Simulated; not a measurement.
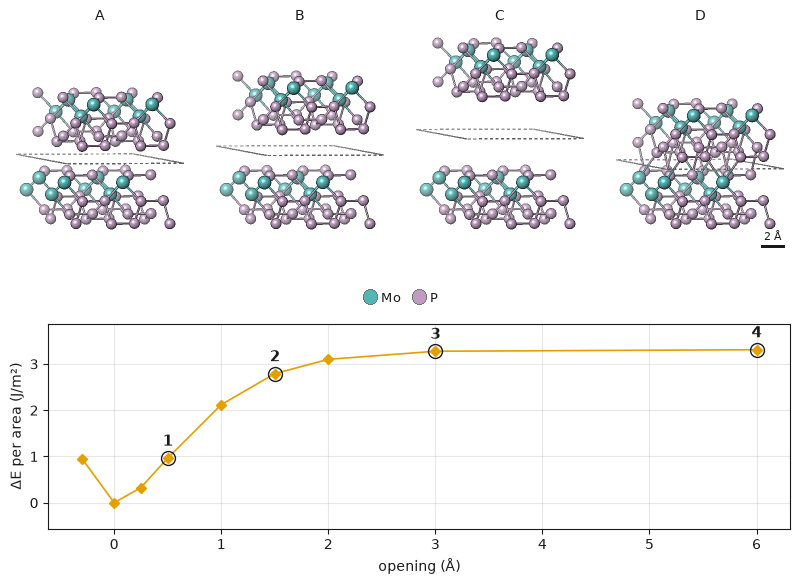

A scan of solid MoP4 (C2/c): the crystal is pulled apart rigidly along the normal of the (0 −1 0) plane of the conventional cell, at a cut between a plane of P below and one of P above, 1.38 Å apart. One cut stands in each cell, which starts 11.1 Å high; nothing is relaxed, and the dashed outline marks the cut. The frames are shuffled; the numbered points of the plot belong to them. A ball-and-stick model of the layers on both sides of the cut, seen from the side, nearly along the cut plane.

All numbers below come from DFT PBEsol, scalar-relativistic, plane waves, PAW. Settings: plane-wave cutoff 420 eV; k-point mesh 8 × 7 × 4; occupations gaussian; smearing width 0.15 eV; no spin polarisation. Energies (free energies at the smearing named) are counted from the relaxed crystal.

Q: Match the frames to the points.

A: Point 1 is frame D (the opening 0.50 Å, 0.965 J/m²); 2 is frame A (the opening 1.50 Å, 2.791 J/m²); 3 is frame B (the opening 3.00 Å, 3.275 J/m²); 4 is frame C (the opening 6.00 Å, 3.307 J/m²). At the widest opening, 6.00 Å, the energy has risen by 3.307 J/m², where the curve has levelled off: this is the ideal work of separation, the sum of the two unrelaxed surface energies of a slab 11.1 Å thick. The steepest rise lies between 0.25 Å and 0.50 Å, with a mean traction of about 25 GPa. Pressing the cut together by 0.30 Å costs 0.952 J/m².

Cost: 9 of the runs behind this (PBEsol single point; inputs of 20 atoms) took 35 s to 1.9 min of wall time each (median 71 s), on 2 threads of Intel Xeon 6975P-C (Granite Rapids). Launch command: `dft run input.yaml --threads 2 --pin off --max-ram 5120MiB --backend cpu --events-out ev --progress --plain --runs-dir out`. The hosts were shared, and the program was a development build.
